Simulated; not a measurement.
# VN (Fm-3m): zero-pressure volume and bulk modulus with r²SCAN, part 2 of 2

Aim: take the cell of VN (Fm-3m) to zero pressure with r²SCAN, then fit an equation of state.

DFT r²SCAN, scalar-relativistic, plane waves, PAW.

### 5 Volume × 0.98 of the new zero

input.yaml

```yaml
crystal:
  lattice:
    - [0.0, 2.0359368537, 2.0359368537]
    - [2.0359368537, 0.0, 2.0359368537]
    - [2.0359368537, 2.0359368537, 0.0]
  atoms:
    - { symbol: V, position: [0.0, 0.0, 0.0], spin: 0.14 }
    - { symbol: "N", position: [0.5, 0.5, 0.5] }
basis:
  ecutwfc: 500
  ecutrho_ratio: 4
kpoints:
  mp_grid: { grid: [10, 10, 10] }
hamiltonian:
  xc: r2scan
scf:
  occupations: { method: gaussian, width: 0.05 }
output:
  forces: true
  stress: true
  eigenvalues: true
  populations: true
magnetization:
  spin_polarized: true
```

Launch:

```sh
$ dft run input.yaml --threads 4 --pin off --max-ram 8192MiB --backend cpu --events-out ev --progress --plain --runs-dir out
```

Output (excerpt; [...] marks lines left out):

```text
Warning: RAYON_NUM_THREADS=4 ignored (pool sized by the plan → 4); use --threads N
[...]
Pseudopotentials: kind: paw
Pseudopotential: V, paw, valence charge 13, recommended cutoff 500 eV (meta_gga), V.paw
Pseudopotential: N, paw, valence charge 5, recommended cutoff 500 eV (meta_gga), N.paw
Functional definition: r2SCAN
[...]
Crystal: 2 atoms, lattice volume = 16.878 Å³
Basis set: ecut = 500 eV, 411 PW (Γ), exchange–correlation on 96×96×96 points (64 copies of the dense FFT grid, shifted against one another)
Bands: 14, of which v1, the nominal top of the filled ones, is band 9 counted from 1 (8 counted from 0)
Symmetry: 48 space group operations
Space group: Fm-3m (ITA 225), of the structure as read, at distance tolerance 2.6e-5 Å
Magnetic group: BNS 225.116 (UNI 1618), of the structure as read, at distance tolerance 2.6e-5 Å
k-points: 47 of 1000
[...]
Starting moments: Σ|m| = 0.14 μB on 1 of 2 sites
[...]
Per-site moments (μB) at R_I (Å): [(0.12085768931688955, 0.83982395215125), (-0.0012832911942778902, 0.83982395215125)]
Free energy (F): -3304.183646 eV
[...]
E sigma→0 (E₀):  -3304.182843 eV
Entropy (-TS):   -0.001608 eV (-0.804 meV/atom)
Fermi energy:    19.355460 eV
[...]
--- Forces (eV/Å), atoms counted from 1 ---
  atom   1  V     -0.00000000     0.00000000     0.00000000
  atom   2  N      0.00000000    -0.00000000    -0.00000000
[...]
--- Stress (GPa, compression-positive) ---
        7.110340      -0.000000      -0.000000
       -0.000000       7.110340       0.000000
        0.000000      -0.000000       7.110340
  P = ⅓ Tr σ = 7.1103 GPa (71.103 kbar)
--- Band table (eV; the first three rows and the last of 94) ---
  k-point 0 ↑: bands = ["-48.8904", "-21.3610", "-21.3610", "-21.3610", "-0.0406", "16.7897", "16.7897", "16.7897", "17.5668", "17.5668", "17.5668", "18.8867", "18.8867", "26.2721"]
[...]
--- Löwdin populations: 2 sites ---
  site symbol       q [e]    m [muB]
     0      V     12.0857     0.1507
     1      N      5.8394    -0.0041
  spilling = 0.004161 (of n_electrons = 18.000000)
```

Run time: 6.9 s. Hardware: 4 threads of Arm Neoverse V1, shared host; peak memory 0.4 GiB.

Read off: volume 8.439 Å³/atom, pressure 7.11 GPa, a metal on this mesh, spin moments in the atoms' spheres V 0.12 μB.

### 6 Volume × 1.02 of the new zero

input.yaml: that of step 5 with these lines changed.

```diff
@@ -2,5 +2,5 @@
   lattice:
-    - [0.0, 2.0359368537, 2.0359368537]
-    - [2.0359368537, 0.0, 2.0359368537]
-    - [2.0359368537, 2.0359368537, 0.0]
+    - [0.0, 2.0632681265, 2.0632681265]
+    - [2.0632681265, 0.0, 2.0632681265]
+    - [2.0632681265, 2.0632681265, 0.0]
   atoms:
```

Launch:

```sh
$ dft run input.yaml --threads 4 --pin off --max-ram 8192MiB --backend cpu --events-out ev --progress --plain --runs-dir out
```

Output (excerpt; [...] marks lines left out):

```text
Warning: RAYON_NUM_THREADS=4 ignored (pool sized by the plan → 4); use --threads N
[...]
Pseudopotentials: kind: paw
Pseudopotential: V, paw, valence charge 13, recommended cutoff 500 eV (meta_gga), V.paw
Pseudopotential: N, paw, valence charge 5, recommended cutoff 500 eV (meta_gga), N.paw
Functional definition: r2SCAN
[...]
Crystal: 2 atoms, lattice volume = 17.567 Å³
Basis set: ecut = 500 eV, 459 PW (Γ), exchange–correlation on 96×96×96 points (64 copies of the dense FFT grid, shifted against one another)
Bands: 14, of which v1, the nominal top of the filled ones, is band 9 counted from 1 (8 counted from 0)
Symmetry: 48 space group operations
Space group: Fm-3m (ITA 225), of the structure as read, at distance tolerance 2.6e-5 Å
Magnetic group: BNS 225.116 (UNI 1618), of the structure as read, at distance tolerance 2.6e-5 Å
k-points: 47 of 1000
[...]
Starting moments: Σ|m| = 0.14 μB on 1 of 2 sites
[...]
Per-site moments (μB) at R_I (Å): [(0.1313090436111073, 0.8510981021812501), (-0.003053901338717285, 0.8510981021812501)]
Free energy (F): -3304.184245 eV
[...]
E sigma→0 (E₀):  -3304.183490 eV
Entropy (-TS):   -0.001511 eV (-0.755 meV/atom)
Fermi energy:    18.459591 eV
[...]
--- Forces (eV/Å), atoms counted from 1 ---
  atom   1  V     -0.00000000     0.00000000     0.00000000
  atom   2  N      0.00000000     0.00000000     0.00000000
[...]
--- Stress (GPa, compression-positive) ---
       -6.359998      -0.000000      -0.000000
        0.000000      -6.359998       0.000000
        0.000000      -0.000000      -6.359998
  P = ⅓ Tr σ = -6.3600 GPa (-63.600 kbar)
--- Band table (eV; the first three rows and the last of 94) ---
  k-point 0 ↑: bands = ["-49.7802", "-22.2732", "-22.2732", "-22.2732", "-0.5948", "16.0018", "16.0018", "16.0018", "16.7728", "16.7728", "16.7728", "18.0285", "18.0285", "24.9117"]
[...]
--- Löwdin populations: 2 sites ---
  site symbol       q [e]    m [muB]
     0      V     12.0663     0.1624
     1      N      5.8584    -0.0064
  spilling = 0.004186 (of n_electrons = 18.000000)
```

Run time: 5.6 s. Hardware: 4 threads of Arm Neoverse V1, shared host; peak memory 0.4 GiB.

This gives: volume 8.783 Å³/atom, pressure -6.36 GPa, a metal on this mesh, spin moments in the atoms' spheres V 0.13 μB.

### 7 Volume × 0.96 of the new zero

input.yaml

```yaml
crystal:
  lattice:
    - [0.0, 2.0219916431, 2.0219916431]
    - [2.0219916431, 0.0, 2.0219916431]
    - [2.0219916431, 2.0219916431, 0.0]
  atoms:
    - { symbol: V, position: [0.0, 0.0, 0.0], spin: 0.13 }
    - { symbol: "N", position: [0.5, 0.5, 0.5] }
basis:
  ecutwfc: 500
  ecutrho_ratio: 4
kpoints:
  mp_grid: { grid: [10, 10, 10] }
hamiltonian:
  xc: r2scan
scf:
  occupations: { method: gaussian, width: 0.05 }
output:
  forces: true
  stress: true
  eigenvalues: true
  populations: true
magnetization:
  spin_polarized: true
```

Launch:

```sh
$ dft run input.yaml --threads 4 --pin off --max-ram 8192MiB --backend cpu --events-out ev --progress --plain --runs-dir out
```

Output (excerpt; [...] marks lines left out):

```text
Warning: RAYON_NUM_THREADS=4 ignored (pool sized by the plan → 4); use --threads N
[...]
Pseudopotentials: kind: paw
Pseudopotential: V, paw, valence charge 13, recommended cutoff 500 eV (meta_gga), V.paw
Pseudopotential: N, paw, valence charge 5, recommended cutoff 500 eV (meta_gga), N.paw
Functional definition: r2SCAN
[...]
Crystal: 2 atoms, lattice volume = 16.534 Å³
Basis set: ecut = 500 eV, 411 PW (Γ), exchange–correlation on 96×96×96 points (64 copies of the dense FFT grid, shifted against one another)
Bands: 14, of which v1, the nominal top of the filled ones, is band 9 counted from 1 (8 counted from 0)
Symmetry: 48 space group operations
Space group: Fm-3m (ITA 225), of the structure as read, at distance tolerance 2.5e-5 Å
Magnetic group: BNS 225.116 (UNI 1618), of the structure as read, at distance tolerance 2.5e-5 Å
k-points: 47 of 1000
[...]
Starting moments: Σ|m| = 0.13 μB on 1 of 2 sites
[...]
Per-site moments (μB) at R_I (Å): [(0.11307607998760029, 0.83407155277875), (-0.00050736572815098, 0.83407155277875)]
Free energy (F): -3304.160036 eV
[...]
E sigma→0 (E₀):  -3304.159181 eV
Entropy (-TS):   -0.001712 eV (-0.856 meV/atom)
Fermi energy:    19.828414 eV
[...]
--- Forces (eV/Å), atoms counted from 1 ---
  atom   1  V     -0.00000000     0.00000000    -0.00000000
  atom   2  N      0.00000000    -0.00000000    -0.00000000
[...]
--- Stress (GPa, compression-positive) ---
       14.986340       0.000000      -0.000000
        0.000000      14.986340      -0.000000
       -0.000000      -0.000000      14.986340
  P = ⅓ Tr σ = 14.9863 GPa (149.863 kbar)
--- Band table (eV; the first three rows and the last of 94) ---
  k-point 0 ↑: bands = ["-48.4203", "-20.8777", "-20.8777", "-20.8777", "0.2559", "17.2071", "17.2071", "17.2071", "17.9869", "17.9869", "17.9869", "19.3402", "19.3402", "26.9935"]
[...]
--- Löwdin populations: 2 sites ---
  site symbol       q [e]    m [muB]
     0      V     12.0961     0.1416
     1      N      5.8291    -0.0030
  spilling = 0.004152 (of n_electrons = 18.000000)
```

Run time: 3.4 s. Hardware: 4 threads of Arm Neoverse V1, shared host; peak memory 0.37 GiB.

Read off: volume 8.267 Å³/atom, pressure 14.99 GPa, a metal on this mesh, spin moments in the atoms' spheres V 0.11 μB.

### 8 Volume × 1.04 of the new zero

input.yaml

```yaml
crystal:
  lattice:
    - [0.0, 2.0766663469, 2.0766663469]
    - [2.0766663469, 0.0, 2.0766663469]
    - [2.0766663469, 2.0766663469, 0.0]
  atoms:
    - { symbol: V, position: [0.0, 0.0, 0.0], spin: 0.14 }
    - { symbol: "N", position: [0.5, 0.5, 0.5] }
basis:
  ecutwfc: 500
  ecutrho_ratio: 4
kpoints:
  mp_grid: { grid: [10, 10, 10] }
hamiltonian:
  xc: r2scan
scf:
  occupations: { method: gaussian, width: 0.05 }
output:
  forces: true
  stress: true
  eigenvalues: true
  populations: true
magnetization:
  spin_polarized: true
```

Launch:

```sh
$ dft run input.yaml --threads 4 --pin off --max-ram 8192MiB --backend cpu --events-out ev --progress --plain --runs-dir out
```

Output (excerpt; [...] marks lines left out):

```text
Warning: RAYON_NUM_THREADS=4 ignored (pool sized by the plan → 4); use --threads N
[...]
Pseudopotentials: kind: paw
Pseudopotential: V, paw, valence charge 13, recommended cutoff 500 eV (meta_gga), V.paw
Pseudopotential: N, paw, valence charge 5, recommended cutoff 500 eV (meta_gga), N.paw
Functional definition: r2SCAN
[...]
Crystal: 2 atoms, lattice volume = 17.911 Å³
Basis set: ecut = 500 eV, 459 PW (Γ), exchange–correlation on 96×96×96 points (64 copies of the dense FFT grid, shifted against one another)
Bands: 14, of which v1, the nominal top of the filled ones, is band 9 counted from 1 (8 counted from 0)
Symmetry: 48 space group operations
Space group: Fm-3m (ITA 225), of the structure as read, at distance tolerance 2.6e-5 Å
Magnetic group: BNS 225.116 (UNI 1618), of the structure as read, at distance tolerance 2.6e-5 Å
k-points: 47 of 1000
[...]
Starting moments: Σ|m| = 0.14 μB on 1 of 2 sites
[...]
Per-site moments (μB) at R_I (Å): [(0.8796479853871872, 0.8566248680962502), (-0.021594378823022675, 0.8566248680962502)]
Free energy (F): -3304.175343 eV
[...]
E sigma→0 (E₀):  -3304.174353 eV
Entropy (-TS):   -0.001981 eV (-0.990 meV/atom)
Fermi energy:    17.936211 eV
[...]
--- Forces (eV/Å), atoms counted from 1 ---
  atom   1  V     -0.00000000     0.00000000    -0.00000000
  atom   2  N      0.00000000    -0.00000000    -0.00000000
[...]
--- Stress (GPa, compression-positive) ---
       -5.846439       0.000000      -0.000000
       -0.000000      -5.846439      -0.000000
       -0.000000       0.000000      -5.846439
  P = ⅓ Tr σ = -5.8464 GPa (-58.464 kbar)
--- Band table (eV; the first three rows and the last of 94) ---
  k-point 0 ↑: bands = ["-50.5695", "-23.0914", "-23.0914", "-23.0914", "-0.8525", "15.6540", "15.6540", "15.6540", "15.8895", "15.8895", "15.8895", "17.4587", "17.4587", "24.1261"]
[...]
--- Löwdin populations: 2 sites ---
  site symbol       q [e]    m [muB]
     0      V     12.0439     1.1008
     1      N      5.8809    -0.0444
  spilling = 0.004183 (of n_electrons = 18.000000)
```

Wall time 12 s (4 threads of Arm Neoverse V1, shared host); peak memory 0.41 GiB.

In short: volume 8.956 Å³/atom, pressure -5.85 GPa, metallic, spin moments in the atoms' spheres V 0.88 μB.

### 9 Energy and pressure against volume

Energies have the smearing extrapolated to zero and count from the lowest point.

| volume (Å³/atom) | energy (meV/atom) | pressure (GPa) |
| --- | --- | --- |
| 8.267 | 15.61 | 14.99 |
| 8.439 | 3.78 | 7.11 |
| 8.611 | 0.00 | 0.02 |
| 8.783 | 3.46 | -6.36 |
| 8.956 | 8.02 | -5.85 |

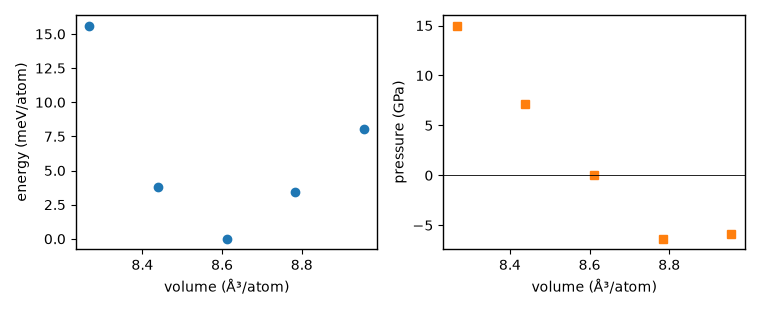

Energy and pressure against volume.

### 10 Results

This closing draws on all 2 parts.

| quantity | value |
| --- | --- |
| volume nearest zero pressure | 8.611 Å³/atom at 0.02 GPa |
| gap on the mesh there | none (metal) |
| fit | no modulus quoted |
| time in all | 44 s |

In words: The points don't follow one smooth curve, or give an unlikely pressure derivative, as when the electronic state or the structure changes between volumes; no modulus is quoted.
